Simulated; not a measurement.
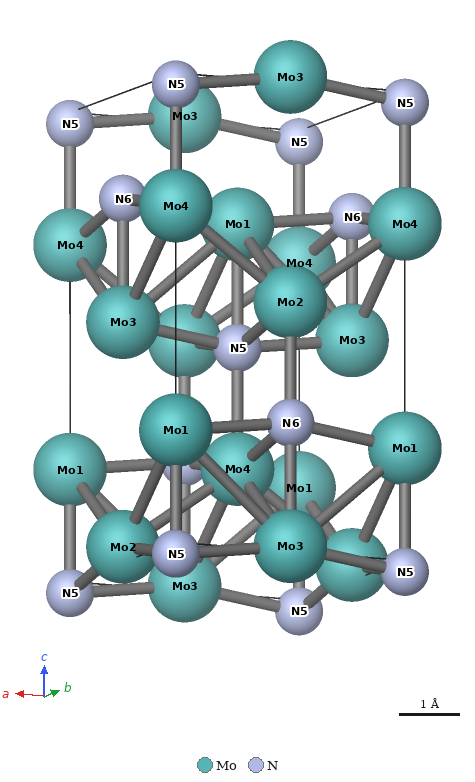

The input geometry of the first run (ball-and-stick view of the cell 2 times as large as that of the calculation, set on its symmetry axes, seen at an oblique angle; atoms are numbered from 1 in the order of the input). An atom can appear more than once, as a periodic image.

**Two runs on Mo$_{2}$N**

System: Mo$_{2}$N (Imma, 6 atoms in the cell).
Method of the first run: DFT PBE, scalar-relativistic, plane waves, PAW, no spin polarisation.

The structure derives from an entry of the Crystallography Open Database. Text and figures count atoms from 1; the logs count them from 0 in places.

Input, the first run:
```yaml
crystal:
  lattice:
    - [-2.1267205546, 2.1267205546, 4.0147030791]
    - [2.1267205546, -2.1267205546, 4.0147030791]
    - [2.1267205546, 2.1267205546, -4.0147030791]
  atoms:
    - { symbol: Mo, position: [0.2388696608, 0.2388696608, 0.0] }
    - { symbol: Mo, position: [0.0324936804, 0.5324936804, 0.5] }
    - { symbol: Mo, position: [0.5111303392, 1.0111303392, 0.5] }
    - { symbol: Mo, position: [0.7175063196, 0.7175063196, 0.0] }
    - { symbol: "N", position: [-0.0242857312, -0.0242857312, 0.0] }
    - { symbol: "N", position: [0.7742857312, 0.2742857312, 0.5] }
basis:
  ecutwfc: 420
kpoints:
  mp_grid: { grid: [16, 16, 16] }
hamiltonian:
  xc: pbe
scf:
  occupations: { method: gaussian, width: 0.15 }
output:
  forces: true
  stress: true
  eigenvalues: true
```

Launched with:
```bash
dft run input.yaml --threads 2 --pin off --max-ram 5120MiB --backend cpu --events-out ev --progress --plain --runs-dir out
```

Hardware: 2 threads of AMD EPYC (Zen 3), 24 GiB of memory available, shared host.

Output, shortened to warnings, some set-up lines, iterations and results (the first run):
```
Basis set: ecut = 420 eV, 1405 PW (Γ), exchange–correlation on 72×72×72 points (8 copies of the dense FFT grid, shifted against one another)
Symmetry: 8 space group operations
k-points: 621 of 4096
Initial density: superposition of atomic densities (neutral atoms: chi_scale 0, normalization atom), corrected by the library's trained network
[...]
SCF iter   1: F=—  HF=-20593.286793 eV  |F-HF|=—  |Δ(HF+E_count)|=         —  Δρ=8.20e-3  dr2=1.82e-2  ethr=1.77e-3  ⟨swp⟩=5.0  Hψ=88829  notcnv=0
SCF iter   2: F=—  HF=-20593.288643 eV  |F-HF|=—  |Δ(HF+E_count)|=   1.85e-3  Δρ=4.51e-3  dr2=5.04e-3  ethr=2.76e-5  ⟨swp⟩=1.6  Hψ=30707  notcnv=0  defer=2
SCF iter   3: F=—  HF=-20593.289928 eV  |F-HF|=—  |Δ(HF+E_count)|=   1.28e-3  Δρ=6.56e-4  dr2=1.62e-4  ethr=7.64e-6  ⟨swp⟩=2.4  Hψ=41033  notcnv=0  defer=2
SCF iter   4: F=—  HF=-20593.289955 eV  |F-HF|=—  |Δ(HF+E_count)|=   2.73e-5  Δρ=1.19e-4  dr2=8.56e-6  ethr=2.46e-7  ⟨swp⟩=2.0  Hψ=34793  notcnv=0  defer=2
SCF iter   5: F=—  HF=-20593.289954 eV  |F-HF|=—  |Δ(HF+E_count)|=   1.04e-6  Δρ=2.48e-5  dr2=3.81e-7  ethr=1.30e-8  ⟨swp⟩=2.7  Hψ=35032  notcnv=0  defer=2
SCF iter   6: F=-20593.289954 eV  HF=-20593.289954 eV  |F-HF|=7.97e-9  |Δ(HF+E_count)|=   1.48e-9  Δρ=5.23e-6  dr2=2.30e-8  ethr=1.52e-10  ⟨swp⟩=7.6  Hψ=90329  notcnv=0
SCF 1 converged in 6 iterations: F = -20593.289954 eV  dr2 = 2.30e-8
SCF converged after 6 iterations
Free energy (F): -20593.289954 eV
Harris-Foulkes:  -20593.289954 eV  (|F-HF|=7.97e-9)
Internal energy: -20593.259495 eV  (E = F + TS)
E sigma→0 (E₀):  -20593.274724 eV
Entropy (-TS):   -0.030460 eV (-5.077 meV/atom)
Fermi energy:    20.736204 eV
--- Per-component energies (eV) ---
  E_band       = -168.702395
  E_kinetic    = 2033.849551
  E_local      = -3517.905013  (includes V_loc(G=0)·N_el)
  E_nonlocal   = 662.496373
  E_hartree    = 1169.437473
  E_xc         = -856.438169
  E_vxc        = -1072.198694  (∫ρ·V_xc dr)
  E_paw        = -13059.614998  (= ΣΔE_a)
  E_vpaw       = -613.820635  (= ΣTr[D̂ρ^β])
  E_aug_tail   = 0.000375  (compensation charges beyond the density's cutoff)
  E_ewald      = -7025.085087
  E_smearing   = -0.030460  (= −TS)
  E_closure    = 0.000000  (closes the sum)
  Σ components = -20593.289954   (vs F -20593.289954, Δ=0.00e0)
--- Forces (eV/Å), atoms counted from 1 ---
  atom   1  Mo     0.00000000     0.00000000     1.61736317
  atom   2  Mo     0.00000000     0.00000000    -1.97273442
  atom   3  Mo     0.00000000     0.00000000    -1.61736317
  atom   4  Mo     0.00000000     0.00000000     1.97273442
  atom   5  N      0.00000000     0.00000000     1.07280522
  atom   6  N      0.00000000     0.00000000    -1.07280522
  max |Σ_I F_I| component: 0.00e0 eV/Å
--- Stress (GPa, compression-positive) ---
       -0.063330       0.000000       0.000000
        0.000000      -0.767612       0.000000
        0.000000       0.000000      16.059666
  P = ⅓ Tr σ = 5.0762 GPa (50.762 kbar)
```

The input of the second run differs as follows (lines with − go, lines with + come):
```diff
-    - { symbol: Mo, position: [0.2388696608, 0.2388696608, 0.0] }
-    - { symbol: Mo, position: [0.0324936804, 0.5324936804, 0.5] }
-    - { symbol: Mo, position: [0.5111303392, 1.0111303392, 0.5] }
-    - { symbol: Mo, position: [0.7175063196, 0.7175063196, 0.0] }
-    - { symbol: "N", position: [-0.0242857312, -0.0242857312, 0.0] }
-    - { symbol: "N", position: [0.7742857312, 0.2742857312, 0.5] }
+    - { symbol: Mo, position: [0.2897643503, 0.2897643503, 0.0] }
+    - { symbol: Mo, position: [-0.0184010091, 0.4815989909, 0.5] }
+    - { symbol: Mo, position: [0.4602356497, 0.9602356497, 0.5] }
+    - { symbol: Mo, position: [0.7684010091, 0.7684010091, 0.0] }
+    - { symbol: "N", position: [0.032380975, 0.032380975, 0.0] }
+    - { symbol: "N", position: [0.717619025, 0.217619025, 0.5] }
```

How does the second run compare with the first run?

With the same functional and potentials, the second run lies 132.3 meV per atom higher. The pressure goes from 5.08 to 9.93 GPa. The largest force goes from 1.973 to 3.765 eV/Å. The number of SCF iterations is the same.

Output, shortened to warnings, some set-up lines, iterations and results (the second run):
```
Basis set: ecut = 420 eV, 1405 PW (Γ), exchange–correlation on 72×72×72 points (8 copies of the dense FFT grid, shifted against one another)
Symmetry: 8 space group operations
k-points: 621 of 4096
Initial density: superposition of atomic densities (neutral atoms: chi_scale 0, normalization atom), corrected by the library's trained network
[...]
SCF iter   1: F=—  HF=-20592.494292 eV  |F-HF|=—  |Δ(HF+E_count)|=         —  Δρ=8.65e-3  dr2=2.27e-2  ethr=1.77e-3  ⟨swp⟩=5.0  Hψ=88842  notcnv=0
SCF iter   2: F=—  HF=-20592.495307 eV  |F-HF|=—  |Δ(HF+E_count)|=   1.02e-3  Δρ=4.74e-3  dr2=6.16e-3  ethr=3.44e-5  ⟨swp⟩=1.7  Hψ=30833  notcnv=0
SCF iter   3: F=—  HF=-20592.496282 eV  |F-HF|=—  |Δ(HF+E_count)|=   9.75e-4  Δρ=6.57e-4  dr2=1.60e-4  ethr=9.34e-6  ⟨swp⟩=2.9  Hψ=43171  notcnv=0
SCF iter   4: F=—  HF=-20592.496309 eV  |F-HF|=—  |Δ(HF+E_count)|=   2.64e-5  Δρ=1.09e-4  dr2=7.43e-6  ethr=2.42e-7  ⟨swp⟩=2.1  Hψ=34340  notcnv=0
SCF iter   5: F=—  HF=-20592.496313 eV  |F-HF|=—  |Δ(HF+E_count)|=   4.34e-6  Δρ=2.31e-5  dr2=3.30e-7  ethr=1.13e-8  ⟨swp⟩=2.7  Hψ=35202  notcnv=0
SCF iter   6: F=-20592.496313 eV  HF=-20592.496313 eV  |F-HF|=4.85e-9  |Δ(HF+E_count)|=   1.45e-8  Δρ=4.34e-6  dr2=1.50e-8  ethr=1.52e-10  ⟨swp⟩=7.7  Hψ=91880  notcnv=0
SCF 1 converged in 6 iterations: F = -20592.496313 eV  dr2 = 1.50e-8
SCF converged after 6 iterations
Free energy (F): -20592.496313 eV
Harris-Foulkes:  -20592.496313 eV  (|F-HF|=4.85e-9)
Internal energy: -20592.468907 eV  (E = F + TS)
E sigma→0 (E₀):  -20592.482610 eV
Entropy (-TS):   -0.027406 eV (-4.568 meV/atom)
Fermi energy:    20.678531 eV
--- Per-component energies (eV) ---
  E_band       = -167.844414
  E_kinetic    = 2036.860607
  E_local      = -3583.606225  (includes V_loc(G=0)·N_el)
  E_nonlocal   = 663.851765
  E_hartree    = 1201.423289
  E_xc         = -857.159278
  E_vxc        = -1073.157098  (∫ρ·V_xc dr)
  E_paw        = -13060.166405  (= ΣΔE_a)
  E_vpaw       = -614.642070  (= ΣTr[D̂ρ^β])
  E_aug_tail   = 0.000362  (compensation charges beyond the density's cutoff)
  E_ewald      = -6993.673023
  E_smearing   = -0.027406  (= −TS)
  E_closure    = -0.000000  (closes the sum)
  Σ components = -20592.496313   (vs F -20592.496313, Δ=0.00e0)
--- Forces (eV/Å), atoms counted from 1 ---
  atom   1  Mo     0.00000000     0.00000000    -3.76497361
  atom   2  Mo     0.00000000     0.00000000     3.16535972
  atom   3  Mo     0.00000000     0.00000000     3.76497361
  atom   4  Mo     0.00000000     0.00000000    -3.16535972
  atom   5  N      0.00000000     0.00000000    -1.79121597
  atom   6  N      0.00000000     0.00000000     1.79121597
  max |Σ_I F_I| component: 1.78e-15 eV/Å
--- Stress (GPa, compression-positive) ---
        1.123785       0.000000       0.000000
        0.000000       5.224083       0.000000
        0.000000       0.000000      23.440962
  P = ⅓ Tr σ = 9.9296 GPa (99.296 kbar)
```

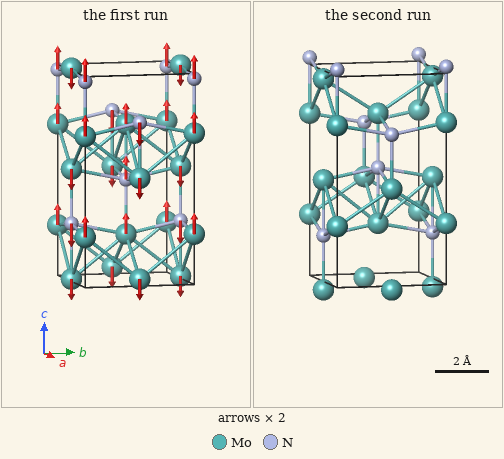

The two input geometries at one scale (ball-and-stick view of the cell 2 times as large as that of the calculation, set on its symmetry axes, seen slightly off an axis). The red arrows on the first give the shifts of the atoms relative to the cell, with their mean removed, magnified 2 times. The largest moves, 0.45 Å, are those of N atoms. By element the largest moves are N 0.45 Å, Mo 0.41 Å. (The mean shift of all atoms is removed.) The cell doesn't change. Among the contacts that change: Mo–Mo 2.805 → 3.395 Å, Mo–Mo 3.304 → 2.730 Å, Mo–Mo 2.696 → 3.263 Å, Mo–Mo 3.175 → 2.626 Å.

The two runs side by side:

| quantity | the first run | the second run |
| --- | --- | --- |
| outcome | converged | converged |
| free energy per atom (eV) | −3432.2150 | −3432.0827 |
| energy per atom, smearing taken to zero (eV) | −3432.2125 | −3432.0804 |
| gap on the mesh (eV) | 0.00 | 0.00 |
| pressure (GPa) | 5.08 | 9.93 |
| largest force (eV/Å) | 1.973 | 3.765 |
| SCF iterations | 6 | 6 |
| irreducible k-points | 621 | 621 |
| plane waves at Γ | 1405 | 1405 |
| wall time (shared host) | 34 s | 32 s |
